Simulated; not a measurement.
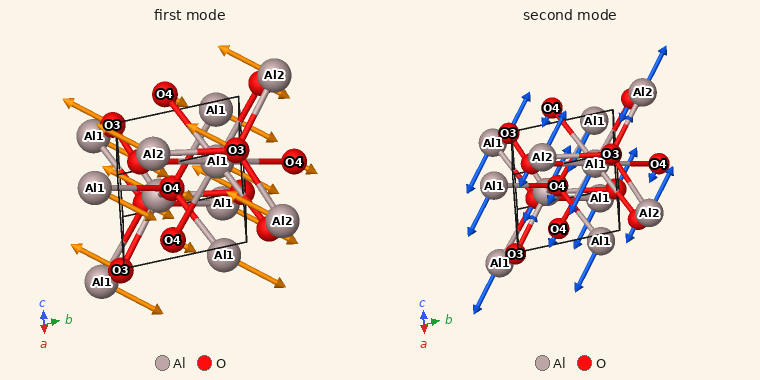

The system is Al₂O₃ (R3m, No. 160; 5 atoms in the cell); the picture shows the reference structure; its two panels give the patterns of the first and the second mode as arrows. The energy is mapped over two normal modes frozen in (zone-centre modes of the 5-atom cell of this scan). Coordinates scanned: (1) amplitude of mode 4 (225 cm⁻¹), largest displacement; (2) amplitude of mode 5 (225 cm⁻¹), largest displacement. Nothing is relaxed (the cell and all other modes fixed). The grid has 7 × 7 points; 28 points were computed and 21 follow by symmetry. Points are written as (first, second). Energies are in meV per cell, from the lowest grid point. These are results of DFT PBEsol, scalar-relativistic, plane waves, PAW, not measurements. Settings: cutoff 520 eV, k-mesh 9×9×9, gaussian smearing 0.05 eV, no spin polarisation.

Its coordinates:

```yaml
crystal:
  lattice:
    - [1.50788, 0.87057, 5.77352]
    - [-1.50788, 0.87057, 5.77352]
    - [0.00000, -1.74115, 5.77352]
  atoms:
    - { symbol: Al, position: [0.80707, 0.80707, 0.80707] }
    - { symbol: Al, position: [0.30672, 0.30672, 0.30672] }
    - { symbol: O, position: [0.97179, 0.97179, 0.97179] }
    - { symbol: O, position: [0.41789, 0.41789, 0.41789] }
    - { symbol: O, position: [0.19354, 0.19354, 0.19354] }
```

Range: amplitude of mode 4 (225 cm⁻¹), largest displacement from −0.179 to 0.179 Å; amplitude of mode 5 (225 cm⁻¹), largest displacement from −0.179 to 0.179 Å.

> What landscape does the calculation give?

The lowest grid point is at (0.000 Å, 0.000 Å). No other kind of well shows on this grid. The highest grid point, (−0.179 Å, −0.179 Å), lies 394 meV above the lowest. The gap on the k-mesh is 4.1 eV at the lowest point and runs from 3.8 to 4.1 eV over the map.

```csv
"second ↓, first →",−0.179,−0.119,−0.060,0.000,0.060,0.119,0.179
0.179,352,266,214,197,214,266,352
0.119,251,160,104,86,104,160,251
0.060,197,99,41,21,41,99,197
0.000,187,83,21,0,21,83,187
−0.060,217,108,42,20,42,108,217
−0.119,287,172,103,80,103,172,287
−0.179,394,273,200,176,200,273,394
```

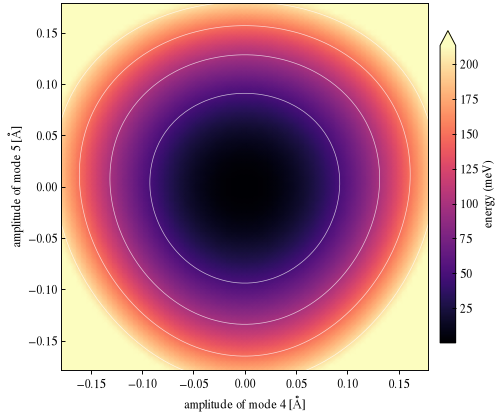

The picture shows a smooth colour map with a few white contour lines, one colour for all values above the top of the scale. Between grid points the surface is interpolated.

Each point was launched as `dft run input.yaml --threads 1 --pin off --max-ram 2048MiB --backend cpu --events-out ev --progress --plain --runs-dir out`. The whole map (28 points run) took 27 min on 1 thread of Arm Neoverse N1 (shared host).

PAW datasets: the set soft_1.
